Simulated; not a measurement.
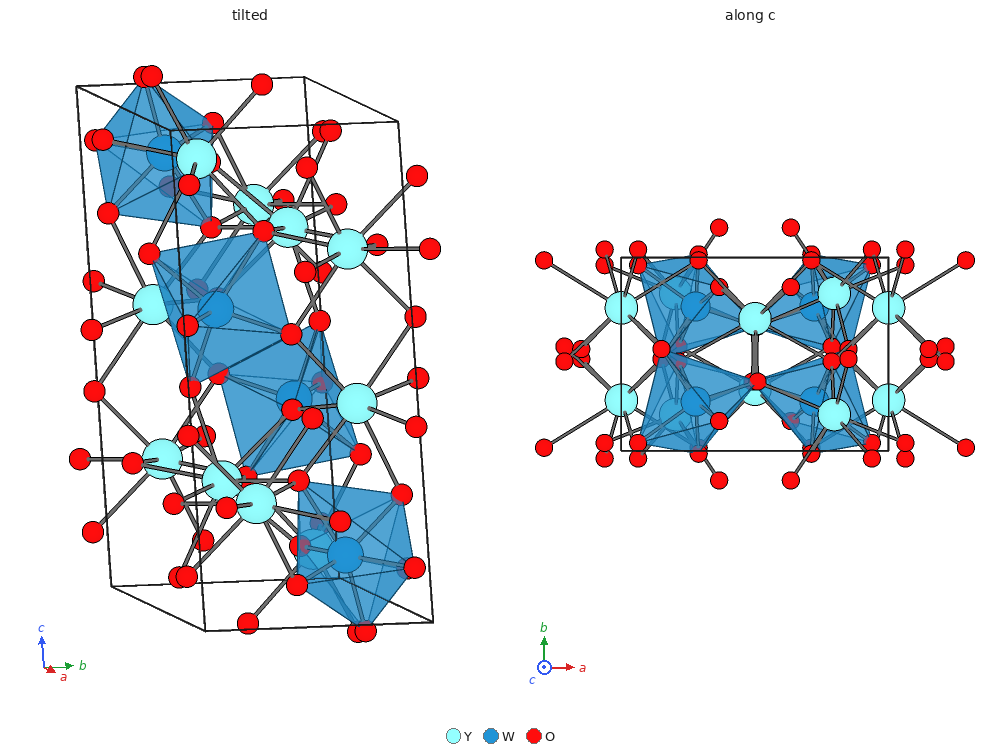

A polyhedral rendering, viewed slightly off an axis and along the c axis. Thin lines show the conventional unit cell, with boundary atoms drawn in all their periodic places. Some atoms of the next cells are drawn as well.

Sticks mark O–W up to 2.42 Å, O–Y up to 2.86 Å (cut-off distances).

The composition is Y2WO6.

### How is W coordinated?

Six O.

### What extended units do the bonds make?

The bonds build a three-dimensional framework.

Source of the structure: a structure listed in the Materials Project. Earlier steps of the study may have refined or changed the cell and positions. It was run through an electronic-structure code as a DFT input.

Cost: the run behind this (36 atoms in its input) needed 4 min (wall time) on one thread of Arm Neoverse V2. The host was shared, and the program was a development build.
